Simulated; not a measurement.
Here is a crystal structure:

```cif
data_structure
_symmetry_space_group_name_H-M 'P 1'
_symmetry_Int_Tables_number 1
_cell_length_a 5.9690
_cell_length_b 5.9690
_cell_length_c 5.9690
_cell_angle_alpha 90.000
_cell_angle_beta 90.000
_cell_angle_gamma 90.000
_cell_volume 212.67
loop_
_atom_site_label
_atom_site_type_symbol
_atom_site_fract_x
_atom_site_fract_y
_atom_site_fract_z
_atom_site_occupancy
S1 S 0.00000 0.50000 0.00000 1
Eu1 Eu 0.00000 0.00000 0.00000 1
S2 S 0.00000 0.00000 0.50000 1
Eu2 Eu 0.00000 0.50000 0.50000 1
S3 S 0.50000 0.50000 0.50000 1
Eu3 Eu 0.50000 0.00000 0.50000 1
S4 S 0.50000 0.00000 0.00000 1
Eu4 Eu 0.50000 0.50000 0.00000 1
```

Describe what this structure looks like.

The formula is EuS. Symmetry: Fm-3m (No. 225), face-centred cubic lattice. The structure is of the kind named rock salt (NaCl type). Counting shared atoms by their share gives 4 Eu, 4 S, or 8 atoms. The neighbours of S are six Eu in an octahedral arrangement at 2.98 Å. The neighbours of Eu are six S in an octahedral arrangement at 2.98 Å. The bonds build a three-dimensional framework.

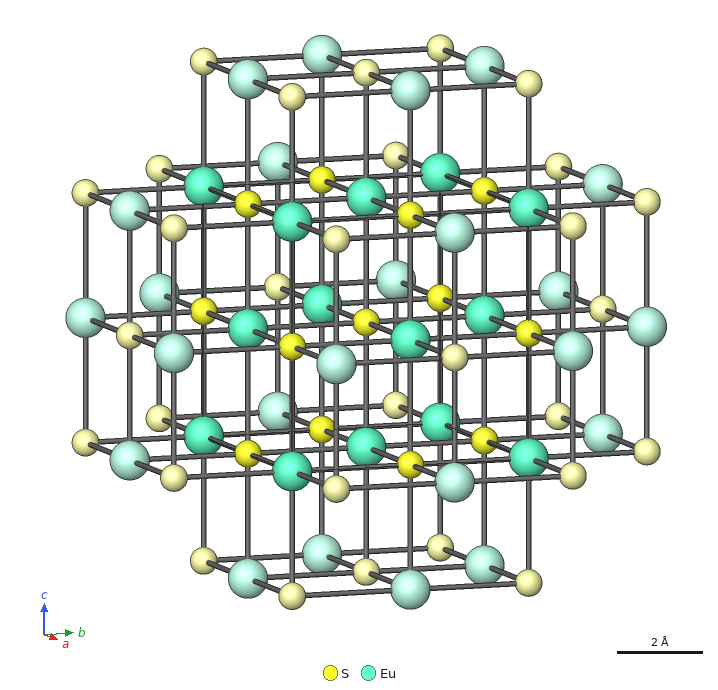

The image is a ball-and-stick drawing of a crystal, viewed slightly off an axis. The parallelepiped is the conventional unit cell. Bonds that leave the box are completed with the atoms at their other ends, in fainter colours.

Origin of the cell: a structure as deposited in the Crystallography Open Database. Earlier steps of the study may have refined or changed the cell and positions. It was run through an electronic-structure code as a DFT input.

Timing: the run behind this (4 atoms in its input) needed 12 s of wall time on 2 threads of Arm Neoverse V2, with a peak memory of 0.53 GiB. Command: `dft run input.yaml --threads 2 --pin off --max-ram 5120MiB --backend cpu --events-out ev --progress --plain --runs-dir out`. The host was shared, so the time is rough. The program was a development build.
